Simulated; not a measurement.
## Geometry relaxation, with input and output: La$_{24}$SeO$_{35}$ (part 1 of 5)

La$_{24}$SeO$_{35}$ (defect cell, 60 atoms in the cell), computed with DFT PBE, scalar-relativistic, plane waves, PAW.

The structure derives from an entry of the Crystallography Open Database. The run did not end well.

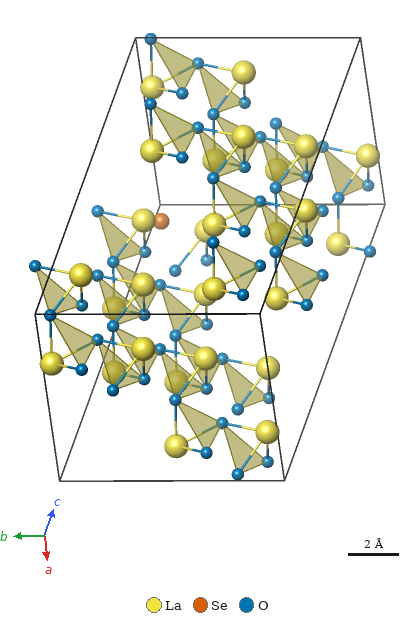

*The input geometry (polyhedral view of the cell of the calculation, seen at an oblique angle; polyhedra are completed across the faces of the cell). An atom can appear more than once, as a periodic image.*

The input:
```yaml
crystal:
  lattice:
    - [-5.895, 3.40348, -6.12]
    - [5.895, -3.40348, -6.12]
    - [-5.895, -10.21044, 6.12]
  atoms:
    - { symbol: La, position: [0.8790521024, 0.7058843047, 0.8329991226], spin: 0.5 }
    - { symbol: La, position: [0.375, 0.208334, 0.833333] }
    - { symbol: La, position: [0.041666, 0.375, 0.666667] }
    - { symbol: La, position: [0.541666, 0.875, 0.666667] }
    - { symbol: La, position: [0.208333, 0.041667, 0.5] }
    - { symbol: La, position: [0.708333, 0.541667, 0.5] }
    - { symbol: La, position: [0.375, 0.708334, 0.333333] }
    - { symbol: La, position: [0.875, 0.208334, 0.333333] }
    - { symbol: La, position: [0.541666, 0.375, 0.166667] }
    - { symbol: La, position: [0.041666, 0.875, 0.166667] }
    - { symbol: La, position: [0.7092131635, 0.0444258157, 0.0005946073] }
    - { symbol: La, position: [0.208333, 0.541667, 0.0] }
    - { symbol: La, position: [0.458334, 0.625, 0.833333] }
    - { symbol: La, position: [0.9591912967, 0.1291837345, 0.8323786814], spin: 0.5 }
    - { symbol: La, position: [0.625, 0.291666, 0.666667] }
    - { symbol: La, position: [0.125, 0.791666, 0.666667] }
    - { symbol: La, position: [0.791667, 0.958333, 0.5] }
    - { symbol: La, position: [0.291667, 0.458333, 0.5] }
    - { symbol: La, position: [0.958334, 0.625, 0.333333] }
    - { symbol: La, position: [0.458334, 0.125, 0.333333] }
    - { symbol: La, position: [0.125, 0.291666, 0.166667] }
    - { symbol: La, position: [0.625, 0.791666, 0.166667] }
    - { symbol: La, position: [0.2990162175, 0.9593151197, 0.0018482227] }
    - { symbol: La, position: [0.791667, 0.458333, 0.0] }
    - { symbol: Se, position: [0.9590212373, 0.9537614943, 0.915531328], spin: 0.5 }
    - { symbol: O, position: [0.458333, 0.458333, 0.916667] }
    - { symbol: O, position: [0.125, 0.625, 0.75] }
    - { symbol: O, position: [0.625, 0.125, 0.75] }
    - { symbol: O, position: [0.291667, 0.291667, 0.583333] }
    - { symbol: O, position: [0.791667, 0.791667, 0.583333] }
    - { symbol: O, position: [0.458333, 0.958333, 0.416667] }
    - { symbol: O, position: [0.958333, 0.458333, 0.416667] }
    - { symbol: O, position: [0.625, 0.625, 0.25] }
    - { symbol: O, position: [0.125, 0.125, 0.25] }
    - { symbol: O, position: [0.791667, 0.291667, 0.083333] }
    - { symbol: O, position: [0.291667, 0.791667, 0.083333] }
    - { symbol: O, position: [0.7537717101, 0.124518489, 0.8746860749] }
    - { symbol: O, position: [0.25, 0.625, 0.875] }
    - { symbol: O, position: [0.9083353327, 0.7916536298, 0.7057562294] }
    - { symbol: O, position: [0.416667, 0.291667, 0.708333] }
    - { symbol: O, position: [0.083333, 0.458333, 0.541667] }
    - { symbol: O, position: [0.583333, 0.958333, 0.541667] }
    - { symbol: O, position: [0.25, 0.125, 0.375] }
    - { symbol: O, position: [0.75, 0.625, 0.375] }
    - { symbol: O, position: [0.416667, 0.791667, 0.208333] }
    - { symbol: O, position: [0.916667, 0.291667, 0.208333] }
    - { symbol: O, position: [0.583333, 0.458333, 0.041667] }
    - { symbol: O, position: [0.0789510294, 0.9607225744, 0.0438876499], spin: 0.5 }
    - { symbol: O, position: [0.1279786238, 0.751163288, 0.8763576739] }
    - { symbol: O, position: [0.625, 0.25, 0.875] }
    - { symbol: O, position: [0.291667, 0.416667, 0.708333] }
    - { symbol: O, position: [0.7984864155, 0.9142700287, 0.7077956756] }
    - { symbol: O, position: [0.458333, 0.083333, 0.541667] }
    - { symbol: O, position: [0.958333, 0.583333, 0.541667] }
    - { symbol: O, position: [0.625, 0.75, 0.375] }
    - { symbol: O, position: [0.125, 0.25, 0.375] }
    - { symbol: O, position: [0.791667, 0.416667, 0.208333] }
    - { symbol: O, position: [0.291667, 0.916667, 0.208333] }
    - { symbol: O, position: [0.9593024994, 0.0905700182, 0.0443268192], spin: 0.5 }
    - { symbol: O, position: [0.458333, 0.583333, 0.041667] }
magnetization:
  spin_polarized: true
basis:
  ecutwfc: 420
  fft_grid_basis: typed
kpoints:
  mp_grid: { grid: [2, 2, 2] }
hamiltonian:
  xc: pbe
  pseudopotentials: { kind: paw }
scf:
  occupations: { method: gaussian, width: 0.05 }
output:
  forces: true
  stress: false
  eigenvalues: false
  bader: false
  write_density: false
  volumetric_format: npy
  populations: true
relax:
  adjacent_minimum: "off"
  max_steps: 30
  f_tol: 0.05
```

Machine: 8 threads of Arm Neoverse V1, 24 GiB of memory available, shared host.

Launched with:
```bash
dft run input.yaml --threads 8 --pin off --max-ram 16384MiB --backend cpu --events-out ev --progress --plain --runs-dir out
```

Output:
```
settings of this run that can trade accuracy for cost: output.eigenvalues: false. Do not mix this run's numbers with those of runs without the same settings; the input reference describes each key
La: projections on atomic orbitals take those of the free atom [Kr 4d10] 4f0 5s2 5p6 5d1 6s2, of charge +0.00 (hamiltonian.pseudopotentials.projection_atoms); the dataset's partial waves leave at most 1.9e-5 of an orbital's norm unspanned inside its sphere
Engine: dft, aarch64-unknown-linux-gnu
Pseudopotentials: kind: paw
Pseudopotential: La, paw, valence charge 11, recommended cutoff 420 eV (normal), La.paw
Pseudopotential: Se, paw, valence charge 16, recommended cutoff 420 eV (normal), Se.paw
Pseudopotential: O, paw, valence charge 6, recommended cutoff 420 eV (normal), O.paw
Functional definition: PBE
  parameter kappa = 0.804
  parameter beta = 0.06672455060314922
  exchange = pbe_x(kappa = kappa, mu = beta*pi^2/3)
  correlation = pbe_c(beta = beta)
Crystal: 60 atoms, lattice volume = 982.310 Å³
Basis set: ecut = 420 eV, 19233 PW (Γ), exchange–correlation on 128×128×180 points (8 copies of the dense FFT grid, shifted against one another)
Bands: 307, of which v1, the nominal top of the filled ones, is band 245 counted from 1 (244 counted from 0)
Symmetry: 1 space group operations
Space group: P1 (ITA 1), of the structure as read, at distance tolerance 9.9e-5 Å
Magnetic group: BNS 1.1 (UNI 1), of the structure as read, at distance tolerance 9.9e-5 Å
k-points: 8
Non-local potential: La, projectors of the file, l = 0: 3, l = 1: 2, l = 2: 2, l = 3: 3
Non-local potential: Se, projectors of the file, l = 0: 2, l = 1: 2, l = 2: 3, l = 3: 1
Non-local potential: O, projectors of the file, l = 0: 2, l = 1: 2, l = 2: 1
PAW form: soft (Blöchl's): semilocal exchange-correlation on the pseudo side does not see the compensation charge
PAW one-centre angular grid: La, 590 points (default); XC on 64 Gauss nodes
PAW one-centre angular grid: Se, 590 points (default); XC on 64 Gauss nodes
PAW one-centre angular grid: O, 110 points (default); XC on 64 Gauss nodes
Initial density: superposition of atomic densities (chi_scale 0.1, normalization cell, long waves kept (reshape's long-wave potential 0.40 eV rms))
Starting moments: Σ|m| = 2.5 μB on 5 of 60 sites
Initial wavefunctions: pseudopotential atomic-orbital guess
Functional: x = pbe(κ = 0.804, μ = 0.2195149727645171), c = pbe(β = 0.06672455060314922)
SCF iter   1: F=—  HF=-175483.249809 eV  |F-HF|=—  |Δ(HF+E_count)|=         —  Δρ=1.72e-1 (↑1.72e-1 ↓1.61e-1)  dr2=2.91e3  dr2_m=1.12e0  M=2.372 μB ∫|m|=2.604 μB  β_m=0.30  ethr=3.10e-3  ⟨swp⟩=8.8  Hψ=24242  notcnv=0
Mixer restart at iter 1: flushing history
preconditioner: auto → Kerker (q_TF=auto, 2.430 Å⁻¹)  [metal: Δε(μ)=0.002 eV  Ē_g=10.154 eV  σ=0.050 eV  W_gap=0.02  n_scr=236 (ndim 8)  ℏωp=24.6 eV  f_vac=0.000  D(μ)=76.12/eV (n_scr^D=856)]
spin=Collinear: Kerker preconditioning applied to the charge; magnetization (m = ρ↑ − ρ↓) channel mixes plain (no charge-response kernel on spin).
SCF iter   2: F=—  HF=-175293.090785 eV  |F-HF|=—  |Δ(HF+E_count)|=    1.90e2  Δρ=4.87e-2 (↑4.87e-2 ↓4.30e-2)  dr2=1.93e2  dr2_m=3.73e-1  M=0.661 μB ∫|m|=0.827 μB  β_m=0.30  ethr=3.10e-3  ⟨swp⟩=20.1  Hψ=38625  notcnv=0  defer=843
SCF iter   3: F=—  HF=-175274.616590 eV  |F-HF|=—  |Δ(HF+E_count)|=    1.85e1  Δρ=3.55e-2 (↑3.55e-2 ↓3.20e-2)  dr2=7.99e1  dr2_m=1.80e-1  M=0.666 μB ∫|m|=0.847 μB  β_m=0.59  ethr=3.10e-3  ⟨swp⟩=10.0  Hψ=13249  notcnv=0  defer=834
SCF iter   4: F=—  HF=-175264.509474 eV  |F-HF|=—  |Δ(HF+E_count)|=    1.01e1  Δρ=3.04e-2 (↑3.02e-2 ↓3.04e-2)  dr2=8.20e1  dr2_m=4.16e-2  M=0.483 μB ∫|m|=0.648 μB  β_m=0.49  ethr=3.10e-3  ⟨swp⟩=9.9  Hψ=11890  notcnv=0  defer=811
SCF iter   5: F=—  HF=-175260.206202 eV  |F-HF|=—  |Δ(HF+E_count)|=    4.30e0  Δρ=1.04e-2 (↑9.34e-3 ↓1.04e-2)  dr2=8.24e0  dr2_m=2.56e-2  M=0.543 μB ∫|m|=0.669 μB  β_m=0.52  ethr=3.10e-3  ⟨swp⟩=9.6  Hψ=12404  notcnv=0  defer=809
SCF iter   6: F=—  HF=-175260.484684 eV  |F-HF|=—  |Δ(HF+E_count)|=   2.78e-1  Δρ=8.67e-3 (↑8.67e-3 ↓8.22e-3)  dr2=5.68e0  dr2_m=9.69e-3  M=0.694 μB ∫|m|=0.783 μB  β_m=0.48  ethr=1.68e-3  ⟨swp⟩=8.6  Hψ=10611  notcnv=0  defer=792
SCF iter   7: F=—  HF=-175260.134390 eV  |F-HF|=—  |Δ(HF+E_count)|=         —  Δρ=3.28e-3 (↑3.28e-3 ↓2.95e-3)  dr2=5.85e-1  dr2_m=4.29e-3  M=0.934 μB ∫|m|=0.988 μB  β_m=0.48  ethr=1.16e-3  ⟨swp⟩=6.8  Hψ=7278  notcnv=0  defer=788
SCF iter   8: F=—  HF=-175260.116493 eV  |F-HF|=—  |Δ(HF+E_count)|=   1.79e-2  Δρ=2.04e-3 (↑2.04e-3 ↓1.73e-3)  dr2=1.73e-1  dr2_m=3.61e-3  M=1.331 μB ∫|m|=1.365 μB  β_m=0.61  ethr=1.19e-4  ⟨swp⟩=5.3  Hψ=8030  notcnv=0  defer=795
SCF iter   9: F=—  HF=-175260.172829 eV  |F-HF|=—  |Δ(HF+E_count)|=   5.63e-2  Δρ=2.74e-3 (↑2.70e-3 ↓2.74e-3)  dr2=4.02e-1  dr2_m=5.81e-3  M=2.102 μB ∫|m|=2.135 μB  β_m=0.38  ethr=3.53e-5  ⟨swp⟩=5.9  Hψ=8478  notcnv=0  defer=774  recentre
SCF iter  10: F=—  HF=-175260.165697 eV  |F-HF|=—  |Δ(HF+E_count)|=   7.13e-3  Δρ=1.27e-3 (↑1.27e-3 ↓1.15e-3)  dr2=3.38e-2  dr2_m=7.61e-3  M=2.513 μB ∫|m|=2.540 μB  β_m=0.60  ethr=3.53e-5  ⟨swp⟩=5.3  Hψ=7324  notcnv=0  defer=767
SCF iter  11: F=—  HF=-175260.258644 eV  |F-HF|=—  |Δ(HF+E_count)|=   9.29e-2  Δρ=1.38e-3 (↑1.34e-3 ↓1.38e-3)  dr2=5.42e-2  dr2_m=9.04e-3  M=4.065 μB ∫|m|=4.097 μB  β_m=0.60  ethr=6.90e-6  ⟨swp⟩=4.8  Hψ=9547  notcnv=0  defer=765
SCF iter  12: F=—  HF=-175260.329505 eV  |F-HF|=—  |Δ(HF+E_count)|=   7.09e-2  Δρ=1.39e-3 (↑1.31e-3 ↓1.39e-3)  dr2=5.12e-2  dr2_m=8.72e-3  M=5.192 μB ∫|m|=5.227 μB  β_m=0.65  ethr=6.90e-6  ⟨swp⟩=5.0  Hψ=9695  notcnv=0  defer=766
SCF iter  13: F=—  HF=-175260.425311 eV  |F-HF|=—  |Δ(HF+E_count)|=   9.58e-2  Δρ=1.62e-3 (↑1.35e-3 ↓1.62e-3)  dr2=9.40e-2  dr2_m=8.28e-3  M=6.486 μB ∫|m|=6.535 μB  β_m=0.64  ethr=6.90e-6  ⟨swp⟩=4.6  Hψ=9061  notcnv=0  defer=763
SCF iter  14: F=—  HF=-175260.514973 eV  |F-HF|=—  |Δ(HF+E_count)|=   8.97e-2  Δρ=1.72e-3 (↑1.67e-3 ↓1.72e-3)  dr2=1.77e-1  dr2_m=4.99e-3  M=7.583 μB ∫|m|=7.655 μB  β_m=0.56  ethr=6.90e-6  ⟨swp⟩=6.9  Hψ=10254  notcnv=0  defer=773
SCF iter  15: F=—  HF=-175260.542060 eV  |F-HF|=—  |Δ(HF+E_count)|=   2.71e-2  Δρ=1.00e-3 (↑6.45e-4 ↓1.00e-3)  dr2=3.58e-2  dr2_m=2.83e-3  M=7.981 μB ∫|m|=8.084 μB  β_m=0.60  ethr=6.90e-6  ⟨swp⟩=4.8  Hψ=9610  notcnv=0  defer=767
SCF iter  16: F=—  HF=-175260.556341 eV  |F-HF|=—  |Δ(HF+E_count)|=   1.43e-2  Δρ=7.52e-4 (↑7.52e-4 ↓6.88e-4)  dr2=2.53e-2  dr2_m=1.93e-3  M=8.206 μB ∫|m|=8.331 μB  β_m=0.64  ethr=6.90e-6  ⟨swp⟩=3.6  Hψ=7100  notcnv=0  defer=770
SCF iter  17: F=—  HF=-175260.565971 eV  |F-HF|=—  |Δ(HF+E_count)|=   9.63e-3  Δρ=8.84e-4 (↑6.10e-4 ↓8.84e-4)  dr2=3.82e-2  dr2_m=1.51e-3  M=8.406 μB ∫|m|=8.558 μB  β_m=0.62  ethr=5.16e-6  ⟨swp⟩=2.8  Hψ=6742  notcnv=0  defer=768
SCF iter  18: F=—  HF=-175260.576410 eV  |F-HF|=—  |Δ(HF+E_count)|=   1.04e-2  Δρ=4.96e-4 (↑4.85e-4 ↓4.96e-4)  dr2=9.87e-3  dr2_m=1.00e-3  M=8.661 μB ∫|m|=8.882 μB  β_m=0.66  ethr=5.16e-6  ⟨swp⟩=3.8  Hψ=6847  notcnv=0  defer=768
SCF iter  19: F=—  HF=-175260.582242 eV  |F-HF|=—  |Δ(HF+E_count)|=   5.83e-3  Δρ=6.64e-4 (↑4.87e-4 ↓6.64e-4)  dr2=1.73e-2  dr2_m=7.64e-4  M=8.771 μB ∫|m|=9.060 μB  β_m=0.59  ethr=2.01e-6  ⟨swp⟩=4.2  Hψ=7498  notcnv=0  defer=768
SCF iter  20: F=—  HF=-175260.585798 eV  |F-HF|=—  |Δ(HF+E_count)|=   3.56e-3  Δρ=4.95e-4 (↑3.37e-4 ↓4.95e-4)  dr2=9.44e-3  dr2_m=5.80e-4  M=8.908 μB ∫|m|=9.253 μB  β_m=0.62  ethr=2.01e-6  ⟨swp⟩=3.2  Hψ=6084  notcnv=0  defer=768
SCF iter  21: F=—  HF=-175260.588775 eV  |F-HF|=—  |Δ(HF+E_count)|=   2.98e-3  Δρ=4.98e-4 (↑3.17e-4 ↓4.98e-4)  dr2=8.89e-3  dr2_m=4.04e-4  M=8.952 μB ∫|m|=9.354 μB  β_m=0.53  ethr=1.93e-6  ⟨swp⟩=3.8  Hψ=6657  notcnv=0  defer=768
SCF iter  22: F=—  HF=-175260.590579 eV  |F-HF|=—  |Δ(HF+E_count)|=   1.80e-3  Δρ=2.88e-4 (↑2.88e-4 ↓2.25e-4)  dr2=3.00e-3  dr2_m=2.40e-4  M=8.982 μB ∫|m|=9.447 μB  β_m=0.54  ethr=1.81e-6  ⟨swp⟩=3.9  Hψ=7054  notcnv=0  defer=770
SCF iter  23: F=—  HF=-175260.591764 eV  |F-HF|=—  |Δ(HF+E_count)|=   1.18e-3  Δρ=1.80e-4 (↑1.80e-4 ↓1.49e-4)  dr2=1.23e-3  dr2_m=1.37e-4  M=9.037 μB ∫|m|=9.559 μB  β_m=0.77  ethr=6.11e-7  ⟨swp⟩=4.1  Hψ=6542  notcnv=0  defer=770
SCF iter  24: F=—  HF=-175260.592238 eV  |F-HF|=—  |Δ(HF+E_count)|=   4.74e-4  Δρ=2.85e-4 (↑2.08e-4 ↓2.85e-4)  dr2=3.41e-3  dr2_m=8.57e-5  M=9.056 μB ∫|m|=9.604 μB  β_m=0.29  ethr=2.52e-7  ⟨swp⟩=4.0  Hψ=7999  notcnv=0  defer=768  recentre
SCF iter  25: F=—  HF=-175260.591853 eV  |F-HF|=—  |Δ(HF+E_count)|=   3.84e-4  Δρ=1.10e-4 (↑1.10e-4 ↓1.04e-4)  dr2=2.37e-4  dr2_m=8.09e-5  M=9.037 μB ∫|m|=9.580 μB  β_m=0.52  ethr=2.52e-7  ⟨swp⟩=3.4  Hψ=7324  notcnv=0  defer=768
SCF iter  26: F=—  HF=-175260.592385 eV  |F-HF|=—  |Δ(HF+E_count)|=   5.32e-4  Δρ=7.62e-5 (↑6.32e-5 ↓7.62e-5)  dr2=1.51e-4  dr2_m=3.23e-5  M=9.095 μB ∫|m|=9.710 μB  β_m=0.76  ethr=4.84e-8  ⟨swp⟩=5.4  Hψ=10532  notcnv=0  defer=769
SCF iter  27: F=—  HF=-175260.592516 eV  |F-HF|=—  |Δ(HF+E_count)|=   1.31e-4  Δρ=9.55e-5 (↑9.55e-5 ↓6.69e-5)  dr2=4.20e-4  dr2_m=1.16e-5  M=9.108 μB ∫|m|=9.740 μB  β_m=0.66  ethr=3.08e-8  ⟨swp⟩=4.1  Hψ=9105  notcnv=0  defer=768  recentre
SCF iter  28: F=—  HF=-175260.592512 eV  |F-HF|=—  |Δ(HF+E_count)|=   3.97e-6  Δρ=5.32e-5 (↑4.50e-5 ↓5.32e-5)  dr2=9.98e-5  dr2_m=8.44e-6  M=9.120 μB ∫|m|=9.763 μB  β_m=0.66  ethr=3.08e-8  ⟨swp⟩=4.0  Hψ=7954  notcnv=0  defer=768
SCF iter  29: F=—  HF=-175260.592522 eV  |F-HF|=—  |Δ(HF+E_count)|=   1.02e-5  Δρ=4.16e-5 (↑3.52e-5 ↓4.16e-5)  dr2=5.06e-5  dr2_m=5.42e-6  M=9.122 μB ∫|m|=9.769 μB  β_m=0.66  ethr=2.04e-8  ⟨swp⟩=3.4  Hψ=6692  notcnv=0  defer=768
SCF iter  30: F=—  HF=-175260.592536 eV  |F-HF|=—  |Δ(HF+E_count)|=   1.34e-5  Δρ=2.60e-5 (↑2.60e-5 ↓2.50e-5)  dr2=2.20e-5  dr2_m=2.89e-6  M=9.119 μB ∫|m|=9.764 μB  β_m=0.72  ethr=1.03e-8  ⟨swp⟩=3.8  Hψ=16024  notcnv=0
SCF iter  31: F=—  HF=-175260.592540 eV  |F-HF|=—  |Δ(HF+E_count)|=   3.94e-6  Δρ=2.37e-5 (↑2.37e-5 ↓1.99e-5)  dr2=1.71e-5  dr2_m=1.64e-6  M=9.118 μB ∫|m|=9.762 μB  β_m=0.76  ethr=4.50e-9  ⟨swp⟩=5.6  Hψ=11306  notcnv=0
SCF iter  32: F=—  HF=-175260.592543 eV  |F-HF|=—  |Δ(HF+E_count)|=   3.16e-6  Δρ=2.54e-5 (↑2.48e-5 ↓2.54e-5)  dr2=2.83e-5  dr2_m=8.94e-7  M=9.117 μB ∫|m|=9.763 μB  β_m=0.60  ethr=3.49e-9  ⟨swp⟩=5.4  Hψ=11019  notcnv=0
SCF iter  33: F=-175260.592532 eV  HF=-175260.592543 eV  |F-HF|=1.06e-5  |Δ(HF+E_count)|=   2.57e-7  Δρ=1.87e-5 (↑1.12e-5 ↓1.87e-5)  dr2=1.15e-5  dr2_m=4.07e-7  M=9.117 μB ∫|m|=9.765 μB  ethr=3.49e-9  ⟨swp⟩=5.1  Hψ=10661  notcnv=0
SCF 1 converged in 33 iterations: F = -175260.592532 eV  dr2 = 1.15e-5
  greatest PAW one-centre occupation: 1.000 electrons in one spin orbital (limit 2), on the Se atom at site 24 (counted from 0), in its partial waves of l = 2
```

Cost: the run behind this (60 atoms in its input) was stopped at its time limit after 57 min of wall time on 8 threads of Arm Neoverse V1. The machine was shared, and the program was a development build.
